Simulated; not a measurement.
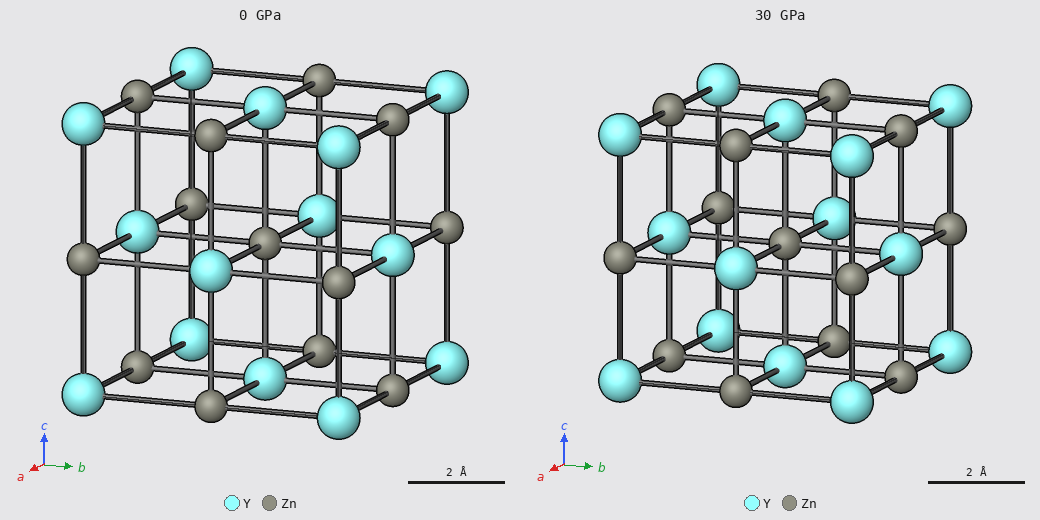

YZn, rock salt (NaCl type), space group Fm-3m (No. 225), relaxed (cell and atoms) under a series of hydrostatic pressures; the conventional cell is drawn at the lowest and the highest, to one scale (sticks follow a distance rule). The start was a structure listed in the Materials Project. It needn't be the stable form of this composition.

Alike in all runs: unnamed code; functional PBEsol; potentials built-in PAW; cutoff 420 eV; k mesh 8 × 8 × 8 on the run's cell of 2 atoms; occupations fermi-dirac, width 0.05 eV; no spin polarisation; no spin-orbit coupling.

```tsv
pressure (GPa)	volume (Å³/atom)	a (Å)
0.0	24.764	5.830
2.0	23.983	5.768
5.0	22.994	5.687
10.0	?	?
20.0	19.857	5.416
30.0	18.557	5.295
```

> Fit a third-order Birch-Murnaghan equation to the rows given and use it to fill in the volume that is left out.

The fit gives V0 = 24.76 Å³/atom, B0 = 58 GPa and B0′ = 4.0, which puts the volume at 10.0 GPa at 21.71 Å³/atom. The run gave volume 21.708 Å³/atom; a 5.579 Å.

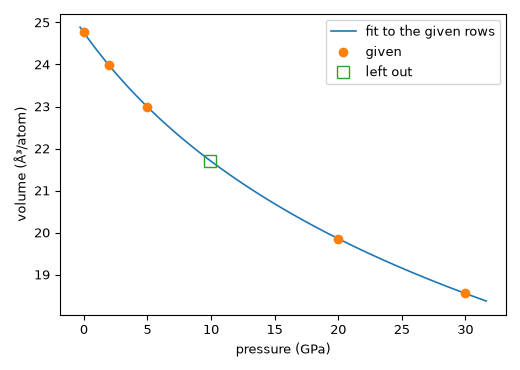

Volume against pressure, with the fit. The structure was kept in its own symmetry, so a change to another phase within this range wouldn't be seen.

Caveat: the plane-wave basis is chosen anew once the cell has moved, so the energies of steps on either side of that aren't comparable.

Run times: 6 timed runs behind this (PBEsol cell relaxation; inputs of 2 atoms) needed 4.5 to 7.1 s of wall time each (median 4.9 s), on 2 threads of Arm Neoverse V1. Launch command: `dft run input.yaml --threads 2 --pin off --max-ram 5632MiB --backend cpu --events-out ev --progress --plain --runs-dir out`. The hosts were shared with other jobs. The program was a development build.
